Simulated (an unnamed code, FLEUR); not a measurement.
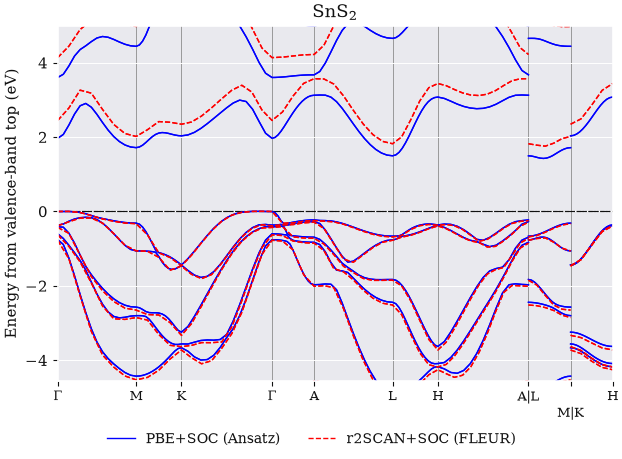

Band structures of CdI2-type SnS2, space group P-3m1, 3 atoms in the cell (a = 3.639 Å, c = 5.868 Å (hexagonal axes)), by two methods on the same cell. Each is counted from its own valence-band top.

> What changes from one method to the other?

PBE+SOC (unnamed code) gives a gap of 1.42 eV along the path and r2SCAN+SOC (FLEUR) gives a gap of 1.75 eV along the path.

Settings. PBE+SOC (unnamed code): unnamed-code PAW, spin-orbit coupling, no magnetisation, 6×6×4 k mesh, 420 eV cutoff, Fermi-Dirac smearing of 0.05 eV (unnamed code). r2SCAN+SOC (FLEUR): all-electron, spin-orbit coupling, no magnetisation, 6×6×4 k mesh, Fermi-Dirac smearing of 0.05 eV (FLEUR).

The two runs differ in program as well. LDA, GGA and most meta-GGA functionals understate gaps. r2SCAN+SOC (FLEUR): spin-orbit coupling is added in second variation on a limited number of bands. r2SCAN+SOC (FLEUR): the meta-GGA is that of a development version, with a GGA for the radial functions and cores and without core tails. The cell is at 4 GPa in PBE+SOC.

The unnamed code was a development build.
